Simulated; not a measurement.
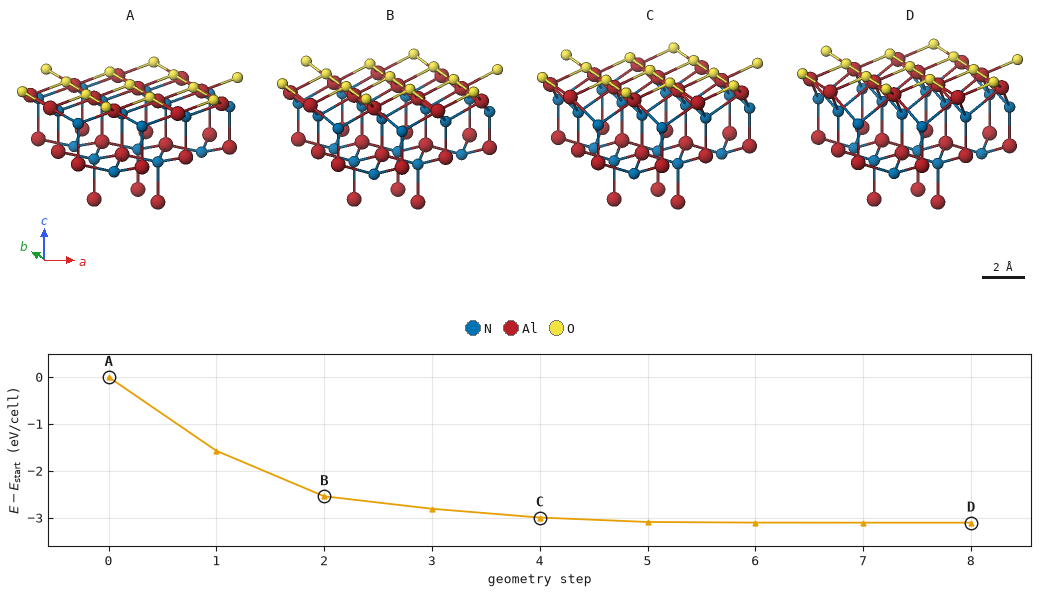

Frames of a constrained relaxation of a slab of composition Al4N4O (cut from the P6_3mc phase), marked on the history of the run. Style: ball-and-stick. Shown: the atoms within 5.8 Å of the atom that moves most (axes of the 2 × 3 repeat of the cell, outlined in the plane, without the vacuum), slightly off an axis.

Case: O put at a hollow Al-N site. The slab is the (0 0 1) face of AlN with O on it. 4 atoms are held fixed.

Method: DFT r2SCAN, scalar-relativistic, plane waves, PAW. Set-up: plane-wave cutoff 500 eV; k-point mesh 9 × 9 × 1; occupations gaussian; smearing width 0.05 eV; collinear spin; dipole correction; atoms relaxed in a fixed cell; force threshold 0.03 eV/Å; at most 70 steps.

Question: What happens along the run?

Answer: The atom that moves furthest is the O atom (0.87 Å along the normal (+c)). By element the largest moves are O 0.87 Å, Al 0.79 Å, N 0.08 Å. The cell stays as it was. Among the contacts that change: Al–N 1.865 → 2.225 Å, Al–N 1.976 → 1.886 Å, Al–N 1.955 → 1.879 Å, Al–N 1.858 → 1.901 Å. Bond angles that change, for instance: Al–N–Al 112.8° → 88.5°, N–Al–N 112.8° → 88.5°, Al–N–Al 105.9° → 126.3°. After 8 geometry steps the energy has fallen by 3.103 eV per cell of the calculation. Largest force component: 7 eV/Å at the start, 0.022 eV/Å at the end. From step 0 to 2: the O atom moves most (0.39 Å), energy −2.540 eV per cell of the calculation. From step 2 to 4: an Al atom moves most (0.40 Å), energy −0.453 eV per cell of the calculation. From step 4 to 8: an Al atom moves most (0.26 Å), energy −0.110 eV per cell of the calculation.

| step | E − E(0), meV/atom | largest force component, eV/Å |
| --- | --- | --- |
| 0 | 0.00 | 7.0010 |
| 1 | -174.49 | 4.8761 |
| 2 | -282.21 | 1.5427 |
| 3 | -311.83 | 1.0477 |
| 4 | -332.54 | 0.7915 |
| 5 | -343.10 | 0.4343 |
| 6 | -344.56 | 0.2460 |
| 7 | -344.71 | 0.0377 |
| 8 | -344.72 | 0.0223 |

Limits of the set-up: the periodic images lie only 3.1 Å apart, so the values are limited by the cell's size.

Cost: the r2SCAN relaxation behind this (9 atoms in its input) took 4.5 min (wall time) on 2 threads of Arm Neoverse V1, with a peak memory of 0.98 GiB. Command: `dft run input.yaml --threads 2 --pin off --max-ram 5120MiB --backend cpu --events-out ev --progress --plain --runs-dir out`. The host was shared, so the time is rough. The program was a development build.
